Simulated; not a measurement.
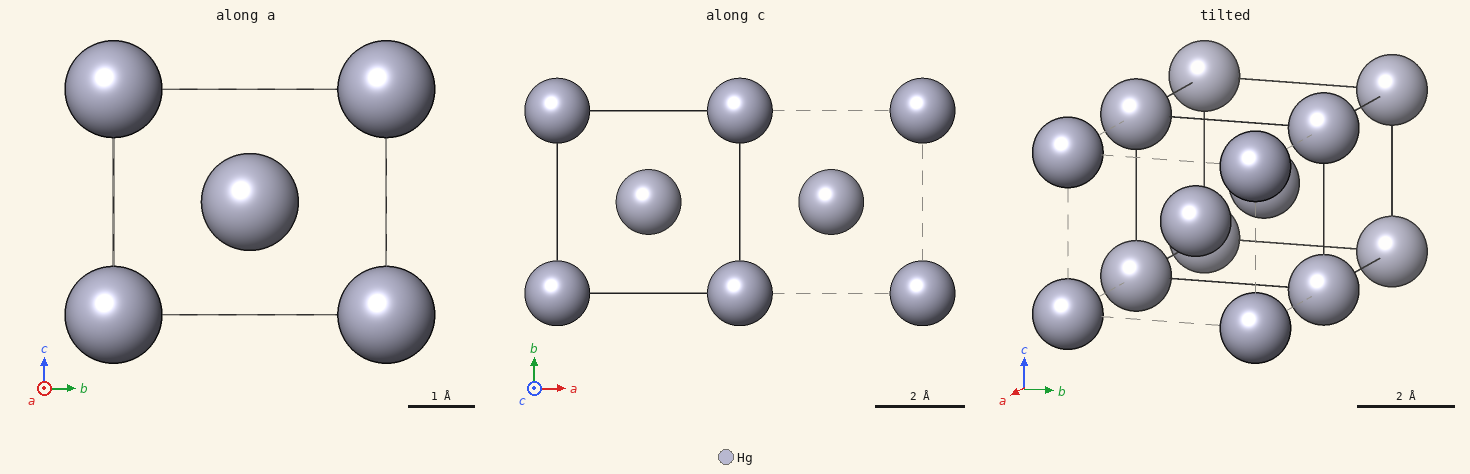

The image is a spheres-only drawing of a crystal, viewed along the a axis, along the c axis and slightly off an axis. The picture spans 2×1×1 cells, one conventional unit cell being drawn with solid lines. Cell: a = 4.139 Å, b = 4.139 Å, c = 3.424 Å, α = 90.00°, β = 90.00°, γ = 90.00°.

- The element is mercury.
- Space group I4/mmm (No. 139), lattice body-centred tetragonal.
- The cell holds two atoms.
- Hg is linked to ten Hg at about 3.4 Å.

The starting point was a structure listed in the Materials Project. The cell was then strained or its atoms displaced on purpose. It was run through an electronic-structure code as a DFT input.

The PBE+D3(BJ) single point behind this took 8.7 s of wall time on one thread (processor not recorded). The program was a development build.
